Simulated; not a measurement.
# Band-structure calculation of LaCu$_{2}$

- system: LaCu$_{2}$ (P6/mmm, 3 atoms in the cell)
- method: DFT, LDA, all-electron LAPW, scalar-relativistic, no spin polarisation

The structure derives from an entry of the Crystallography Open Database. Figures and captions count atoms from 1; the log counts them from 0 in places.

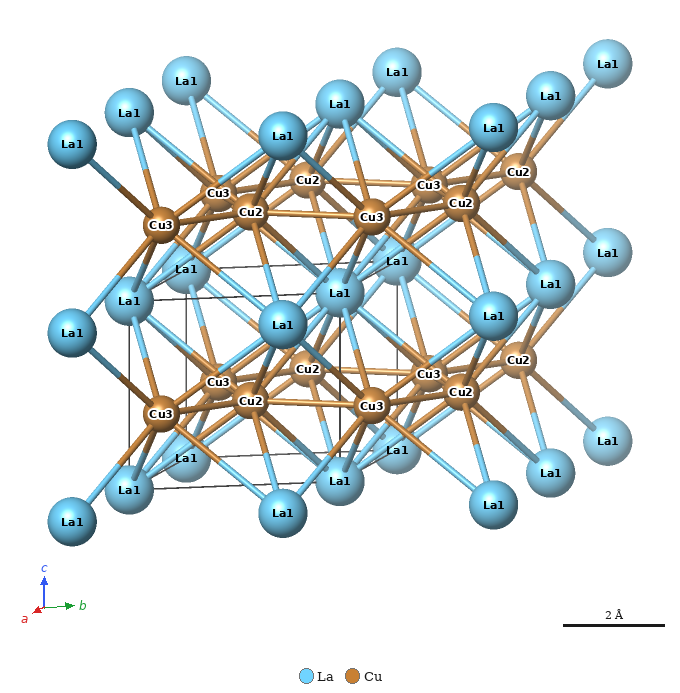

Fig. 1: The structure (ball-and-stick view of the cell of the calculation, repeated 2 × 2 × 2, seen slightly off an axis; atoms are numbered from 1 in the order of the input). An atom can appear more than once, as a periodic image. Near neighbours in the periodic cell (some may lie outside the picture): La has 12 Cu at 3.15 Å; Cu has 3 Cu at 2.51 Å and 6 La at 3.15 Å.

Summary

```tsv
quantity	value
outcome	converged
space group (tolerance 0.01 Å)	P6/mmm (191)
electrons in bands	67
free energy	−320864.6632 eV
Fermi energy	14.271 eV
pressure	−6.11 GPa
electronic character	metal
largest force (length of the vector)	under 0.001 eV/Å
hardware	1 thread of Intel Xeon (Granite Rapids), 32 GiB of memory available, shared host
wall time	65 s
peak memory	0.74 GiB
```

The cell is under a tension of 6.1 GPa at this level, so it is not at its volume of zero pressure.

The input
```yaml
crystal:
  lattice:
    - [4.3460015567, 0.0, 0.0]
    - [-2.1730007784, 3.763747753, 0.0]
    - [0.0, 0.0, 3.807]
  atoms:
    - { symbol: La, position: [0.0, 0.0, 0.0] }
    - { symbol: Cu, position: [0.3333333333, 0.6666666667, 0.5] }
    - { symbol: Cu, position: [0.6666666667, 0.3333333333, 0.5] }
kpoints:
  mp_grid: { grid: [11, 11, 11] }
  band_path:
    path:
      - [0.0, 0.0, 0.0]
      - [0.5, 0.0, 0.0]
      - [0.3333333333, 0.3333333333, 0.0]
      - [0.0, 0.0, 0.0]
      - [0.0, 0.0, 0.5]
      - [0.5, 0.0, 0.5]
      - [0.3333333333, 0.3333333333, 0.5]
      - [0.0, 0.0, 0.5]
      - [0.5, 0.0, 0.5]
    npoints: 14
scf:
  occupations: { method: fermi_dirac, width: 0.05 }
hamiltonian:
  xc: lda
  pseudopotentials: { kind: all_electron, lapw: { basis_error: 0.001 } }
output:
  forces: true
  stress: true
  eigenvalues: true
  fatbands: true
  populations: true
  dos: { projected: true, de: 0.2, e_range: [-14, 8] }
```

Run as:
```bash
dft run input.yaml --threads 1 --pin off --max-ram 4096MiB --backend cpu --events-out ev --progress --plain --runs-dir out
```

What the program printed
```
La: projections on atomic orbitals take those of the free atom 1s2 2s2 2p6 3s2 3p6 3d10 4s2 4p6 4d10 4f0 5s2 5p6 5d1 6s2, of charge +0.00 (hamiltonian.pseudopotentials.projection_atoms)
Cu: projections on atomic orbitals take those of the free atom 1s2 2s2 2p6 3s2 3p6 3d10 4s1, of charge +0.00 (hamiltonian.pseudopotentials.projection_atoms)
LAPW: plane waves up to 8.989 Å⁻¹, error target 1.0e-3 eV per atom; small_component_spin mean_spin; Cu in spheres of 1.255 Å, 19 of its electrons in bands, Dirac shells []; La in spheres of 1.255 Å, 29 of its electrons in bands, Dirac shells [] (how accurate: hamiltonian.pseudopotentials.lapw.basis_error, Limitations)
Engine: dft, x86_64-unknown-linux-gnu
Pseudopotentials: kind: all_electron
Pseudopotential: La, LAPW, valence charge 29, lapw/all_electron/scalar/gaussian/La, Koelling and Harmon's equation, gaussian nucleus
Pseudopotential: Cu, LAPW, valence charge 19, lapw/all_electron/scalar/gaussian/Cu, Koelling and Harmon's equation, gaussian nucleus
Functional definition: SPW92
  exchange = slater_x
  correlation = pw_c
Crystal: 3 atoms, lattice volume = 62.272 Å³
Basis set: ecut = 307.8521409000631 eV, 803 PW (Γ), exchange–correlation at level 2
Bands: 41, of which v1, the nominal top of the filled ones, is band 34 counted from 1 (33 counted from 0)
Symmetry: 24 space group operations
Space group: P6/mmm (ITA 191), of the structure as read, at distance tolerance 4.0e-5 Å
k-points: 96 of 1331
Non-local potential: La, projectors of the file, none
Non-local potential: Cu, projectors of the file, none
Initial density: superposition of atomic densities (chi_scale 0.1, normalization cell, long waves kept (reshape's long-wave potential 0.00 eV rms))
Initial wavefunctions: plane waves of lowest kinetic energy (no species holds an atomic orbital)
Functional: x = slater, c = lda
iter 1 solved again at ethr=1.32e-2 eV; its pass at ethr=1.00e-1 eV (dr2=8.84e0 eV) is discarded
SCF iter   1: F=—  HF=-320868.360310 eV  |F-HF|=—  |Δ(HF+E_count)|=         —  Δρ=8.40e-2  dr2=8.86e0  ethr=1.32e-2  ⟨swp⟩=2.0  Hψ=25648  notcnv=0
preconditioner: auto → Kerker (q_TF=auto, 2.762 Å⁻¹)  [metal: Δε(μ)=0.010 eV  Ē_g=5.734 eV  σ=0.050 eV  W_gap=0.05  n_scr=20 (ndim 8)  ℏωp=26.2 eV  f_vac=0.000  D(μ)=5.10/eV (n_scr^D=70)]
SCF iter   2: F=—  HF=-320888.400990 eV  |F-HF|=—  |Δ(HF+E_count)|=    2.00e1  Δρ=6.62e-2  dr2=5.91e0  ethr=1.32e-2  ⟨swp⟩=3.0  Hψ=13958  notcnv=0
SCF iter   3: F=—  HF=-320870.267576 eV  |F-HF|=—  |Δ(HF+E_count)|=    1.81e1  Δρ=4.30e-2  dr2=2.74e0  ethr=8.82e-3  ⟨swp⟩=2.1  Hψ=12070  notcnv=0
iter 4 solved again at ethr=2.84e-4 eV; its pass at ethr=4.09e-3 eV (dr2=1.91e-1 eV) is discarded
SCF iter   4: F=—  HF=-320864.732604 eV  |F-HF|=—  |Δ(HF+E_count)|=    5.53e0  Δρ=1.04e-2  dr2=1.90e-1  ethr=2.84e-4  ⟨swp⟩=2.0  Hψ=21023  notcnv=0
SCF iter   5: F=—  HF=-320864.753830 eV  |F-HF|=—  |Δ(HF+E_count)|=   2.12e-2  Δρ=9.20e-3  dr2=1.45e-1  ethr=2.84e-4  ⟨swp⟩=2.0  Hψ=12384  notcnv=0
SCF iter   6: F=—  HF=-320864.678025 eV  |F-HF|=—  |Δ(HF+E_count)|=   7.58e-2  Δρ=4.69e-3  dr2=4.13e-2  ethr=2.16e-4  ⟨swp⟩=2.0  Hψ=11740  notcnv=0
SCF iter   7: F=—  HF=-320864.663738 eV  |F-HF|=—  |Δ(HF+E_count)|=   1.43e-2  Δρ=8.66e-4  dr2=1.23e-3  ethr=6.17e-5  ⟨swp⟩=2.1  Hψ=12364  notcnv=0
SCF iter   8: F=—  HF=-320864.663462 eV  |F-HF|=—  |Δ(HF+E_count)|=   2.75e-4  Δρ=6.62e-4  dr2=5.79e-4  ethr=1.84e-6  ⟨swp⟩=2.0  Hψ=11706  notcnv=0
SCF iter   9: F=—  HF=-320864.663305 eV  |F-HF|=—  |Δ(HF+E_count)|=   1.57e-4  Δρ=3.99e-4  dr2=2.61e-4  ethr=8.64e-7  ⟨swp⟩=2.0  Hψ=11706  notcnv=0
SCF iter  10: F=—  HF=-320864.663195 eV  |F-HF|=—  |Δ(HF+E_count)|=   1.11e-4  Δρ=2.84e-5  dr2=8.33e-7  ethr=3.89e-7  ⟨swp⟩=2.0  Hψ=11706  notcnv=0
SCF iter  11: F=—  HF=-320864.663195 eV  |F-HF|=—  |Δ(HF+E_count)|=   1.78e-8  Δρ=2.00e-5  dr2=6.08e-7  ethr=1.24e-9  ⟨swp⟩=2.6  Hψ=11806  notcnv=0
SCF iter  12: F=-320864.663194 eV  HF=-320864.663194 eV  |F-HF|=3.84e-8  |Δ(HF+E_count)|=   2.16e-7  Δρ=4.36e-6  dr2=2.47e-8  ethr=9.08e-10  ⟨swp⟩=2.3  Hψ=11739  notcnv=0
SCF 1 converged in 12 iterations: F = -320864.663194 eV  dr2 = 2.47e-8
```

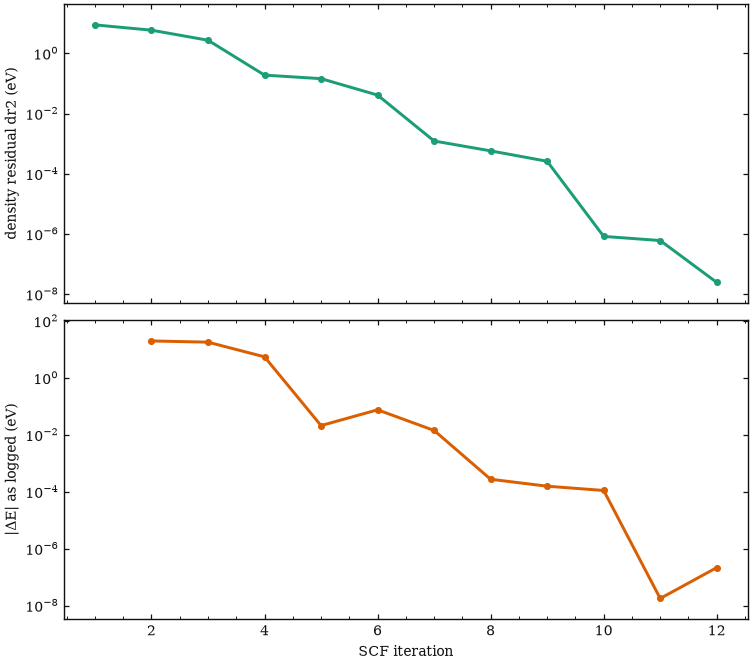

Fig. 2: Convergence of the self-consistent field: density residual dr2 and size of the energy change against the SCF iteration. The residual falls at every step.

```
NSCF: frozen V_eff on 113 k-points
SCF converged after 12 iterations
Free energy (F): -320864.663194 eV
Harris-Foulkes:  -320864.663194 eV  (|F-HF|=3.84e-8)
Internal energy: -320864.650145 eV  (E = F + TS)
E sigma→0 (E₀):  -320864.656670 eV
Entropy (-TS):   -0.013049 eV (-4.350 meV/atom)
Fermi energy:    14.270560 eV
--- Per-component energies (eV) ---
  E_band       = -3205.096577
  E_kinetic    = 338012.206125
  E_xc         = -8912.554152
  E_electrostatic = -649964.302118  (all electrons and nuclei)
  E_smearing   = -0.013049  (= −TS)
  E_closure    = 0.000000  (closes the sum)
  E_atoms      = -320849.239324  (free atoms, spherical and without spin; not in F)
  Σ components = -320864.663194   (vs F -320864.663194, Δ=0.00e0)
  Basis errors (estimates in eV, not in F): energy 3.8e-4 per atom: plane waves 3.6e-4 (2.0e-4 summed), levels above the bands 7.8e-20, relativity 5.6e-9, radial functions 2.4e-5, core shells 8.0e-10; eigenvalues (radial functions only) 6.2e-7; not estimated: angular momenta, meshes, grids; target (lapw.basis_error) 1.0e-3; muffin-tin radii Cu 1.255 Å, La 1.255 Å
--- Forces (eV/Å), atoms counted from 1 ---
  atom   1  La    -0.00000000     0.00000000     0.00000000
  atom   2  Cu     0.00000000     0.00000000    -0.00000000
  atom   3  Cu    -0.00000000    -0.00000000     0.00000000
  max |Σ_I F_I| component: 2.31e-18 eV/Å
--- Stress (GPa, compression-positive) ---
       -6.905438      -0.000000      -0.000000
        0.000000      -6.905438      -0.000000
       -0.000000      -0.000000      -4.527579
  P = ⅓ Tr σ = -6.1128 GPa (-61.128 kbar)
--- Band table (eV; the first three rows and the last of 96) ---
  k-point 0: bands = ["-244.3541", "-178.2210", "-178.2210", "-178.2163", "-97.6494", "-97.6399", "-82.5912", "-82.5856", "-82.5856", "-82.5758", "-82.5758", "-55.4817", "-55.4775", "-55.4775", "-55.4724", "-55.4291", "-55.4291", "-18.3827", "-1.9298", "-1.9298", "-1.7687", "7.8701", "10.4230", "11.0353", "11.0353", "11.0667", "11.0667", "11.2481", "11.2481", "11.4658", "11.6133", "11.6133", "14.4803", "14.4803", "14.8089", "15.8155", "15.9849", "16.1858", "16.1858", "16.3826", "16.3826"]
  k-point 1: bands = ["-244.3541", "-178.2210", "-178.2210", "-178.2163", "-97.6494", "-97.6399", "-82.5912", "-82.5856", "-82.5856", "-82.5758", "-82.5758", "-55.4817", "-55.4775", "-55.4775", "-55.4724", "-55.4291", "-55.4291", "-18.3780", "-1.9232", "-1.9232", "-1.8367", "8.0007", "10.4626", "10.9771", "10.9771", "11.0986", "11.0986", "11.2029", "11.2029", "11.4925", "11.6361", "11.6361", "14.5732", "14.5732", "14.8442", "15.8167", "15.9015", "16.1902", "16.1902", "16.3890", "16.3890"]
  k-point 2: bands = ["-244.3541", "-178.2210", "-178.2210", "-178.2163", "-97.6494", "-97.6399", "-82.5912", "-82.5856", "-82.5856", "-82.5758", "-82.5758", "-55.4818", "-55.4775", "-55.4775", "-55.4724", "-55.4291", "-55.4291", "-18.3654", "-2.0129", "-1.9053", "-1.9053", "8.3641", "10.5696", "10.8858", "10.8858", "11.0978", "11.0978", "11.1230", "11.1230", "11.5652", "11.6802", "11.6802", "14.7223", "14.8296", "14.8296", "15.7769", "15.8198", "16.2027", "16.2027", "16.4125", "16.4125"]
  k-point 95: bands = ["-244.3541", "-178.2210", "-178.2210", "-178.2163", "-97.6451", "-97.6442", "-82.5911", "-82.5856", "-82.5856", "-82.5759", "-82.5758", "-55.4821", "-55.4777", "-55.4768", "-55.4564", "-55.4502", "-55.4244", "-18.3004", "-2.4164", "-2.0989", "-2.0396", "10.0682", "10.4460", "10.6291", "10.6950", "11.2586", "11.3609", "11.6299", "11.6392", "11.7392", "11.7403", "11.8221", "12.2723", "14.3468", "14.6720", "15.5944", "16.1150", "16.1885", "16.2792", "16.3159", "16.3878"]
--- Löwdin populations: 3 sites ---
  site symbol       q [e]
     0     La     57.3642
     1     Cu     28.7170
     2     Cu     28.7170
  spilling = 0.001754 (of n_electrons = 115.000000)
```

File populations.tsv
```
# site	symbol	l	j	q
# orbitals = lowdin
# n_electrons = 115.000000
# spilling = 0.001754
# projection_atom_La: 1s2 2s2 2p6 3s2 3p6 3d10 4s2 4p6 4d10 4f0 5s2 5p6 5d1 6s2
# projection_atom_Cu: 1s2 2s2 2p6 3s2 3p6 3d10 4s1
0	La	0_1S	-	1.999999
0	La	0_2S	-	1.999983
0	La	0_3S	-	1.999791
0	La	0_4S	-	1.997578
0	La	0_5S	-	1.962671
0	La	0_6S	-	0.798067
0	La	1_2P	-	5.999999
0	La	1_3P	-	5.999989
0	La	1_4P	-	5.999856
0	La	1_5P	-	5.970189
0	La	2_3D	-	9.999992
0	La	2_4D	-	9.999881
0	La	2_5D	-	2.447014
0	La	3_4F	-	0.189210
1	Cu	0_1S	-	1.999984
1	Cu	0_2S	-	1.999244
1	Cu	0_3S	-	1.982247
1	Cu	0_4S	-	1.012145
1	Cu	1_2P	-	5.999987
1	Cu	1_3P	-	5.997498
1	Cu	2_3D	-	9.725906
2	Cu	0_1S	-	1.999984
2	Cu	0_2S	-	1.999244
2	Cu	0_3S	-	1.982247
2	Cu	0_4S	-	1.012145
2	Cu	1_2P	-	5.999987
2	Cu	1_3P	-	5.997498
2	Cu	2_3D	-	9.725906
```

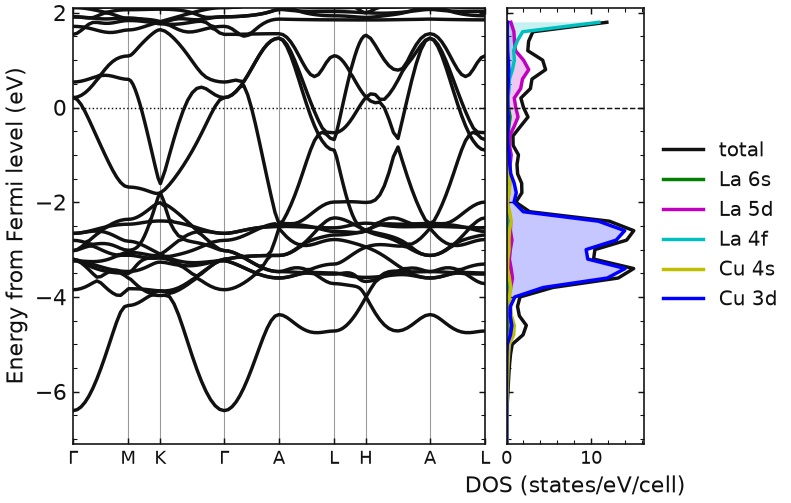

Fig. 3: Band structure along Γ–M–K–Γ–A–L–H–A–L and density of states (projected on atomic shells), with energies from the Fermi level. Bands cross the Fermi level: a metal at this level of theory.
